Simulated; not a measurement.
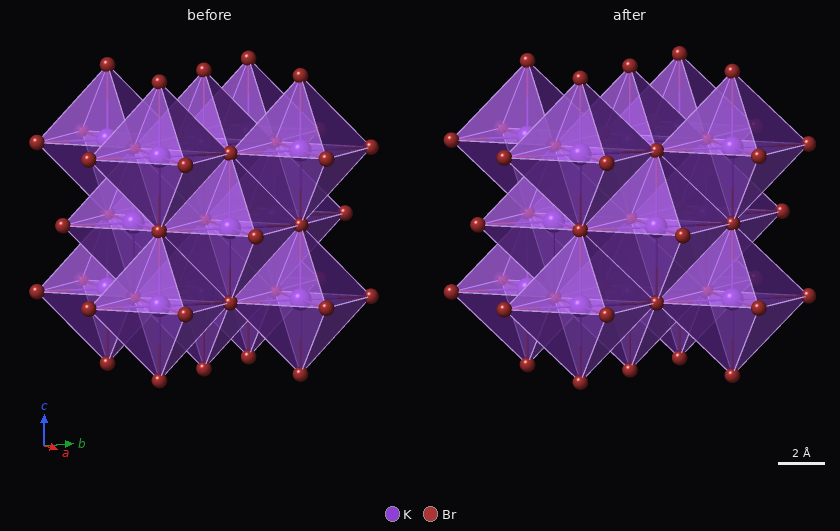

Left: a symmetric starting cell of KBr. Right: the same structure after one change, at the same scale. Style: polyhedral. Shown: the conventional cell (4 times the calculation's cell), slightly off an axis. Lengths and directions refer to the drawn axes.

Theory: DFT PBE, scalar-relativistic, plane waves, PAW. Set-up: plane-wave cutoff 420 eV; k-point mesh 6 × 6 × 6; occupations gaussian; smearing width 0.02 eV; no spin polarisation.

> Which change leads from the left to the right?

The cell is strained by +7.8 % along b and +1.8 % across it (volume +11.7 %), the atoms keeping their fractional coordinates. No relaxation follows. The starting cell wasn't computed here and needn't be at equilibrium, so the pressure needn't be due to the change alone.

> And its effect?

Among the bonded contacts that change: Br–K 3.293 → 3.352 to 3.549 Å. The space group (tolerance 0.01 Å) goes from Fm-3m (No. 225) to I4/mmm (No. 139). The pressure is −0.6 GPa (not all of it need come from the change, since the unchanged cell can be under pressure at this level too). The principal stresses (compression positive) are −1.2 GPa along b and −0.3 GPa across it. All forces vanish by symmetry.

The PBE single point behind this (2 atoms in its input) took 0.92 s on one thread (processor not recorded). The program was a development build.
